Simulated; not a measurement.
System: antifluorite-type Li2Se, space group Fm-3m, 3 atoms in the primitive cell, in a cell relaxed beforehand; cubic a = 5.945 Å. Here all lengths are changed by ±0.5 %, and the atoms are carried along without relaxing. Level of theory: PBEsol, all-electron LAPW, no spin polarisation, no spin-orbit coupling, 6×6×6 k mesh, fixed occupations.

Unstrained, the conduction levels that are followed lie 2.81 eV (X), 3.36 eV (Γ) and 5.14 eV (L) above the valence top at Γ.

How will the band edges respond?

For each 1 % of strain: +27 meV at X, −128 meV at Γ and −123 meV at L. Over dlnV = 3 % that gives deformation potentials of +0.9 eV at X, −4.3 eV at Γ and −4.1 eV at L, against the valence top.

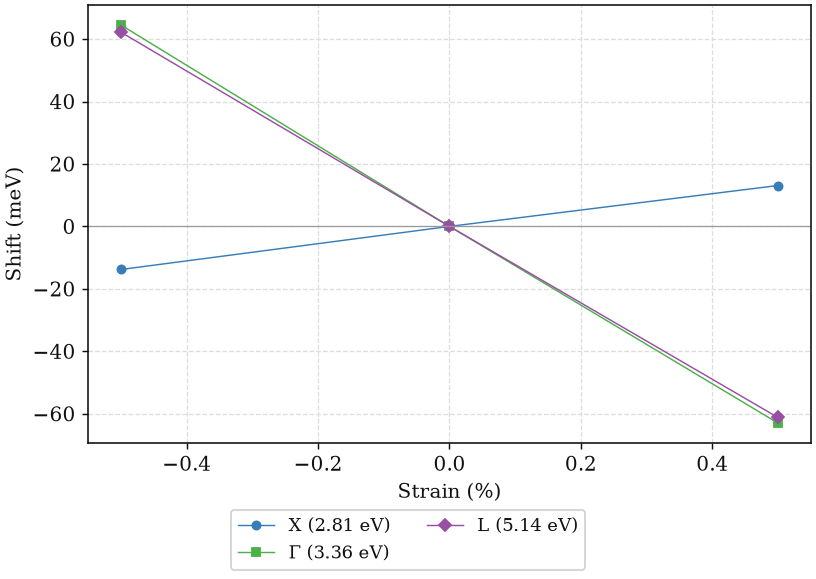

Shifts of the lowest conduction level at the points named, against the centre of the valence top at Γ (unstrained energies in the legend).

Spin-orbit coupling is left out, which matters for Se. LDA, GGA and most meta-GGA functionals understate gaps.

Cost: 3 timed runs behind this (inputs of 3 atoms) took 2.6 to 3.5 s of wall time each, on 2 threads of Intel Xeon Platinum 8259CL (Skylake/Cascade Lake). The hosts were shared with other jobs. The program was a development build.
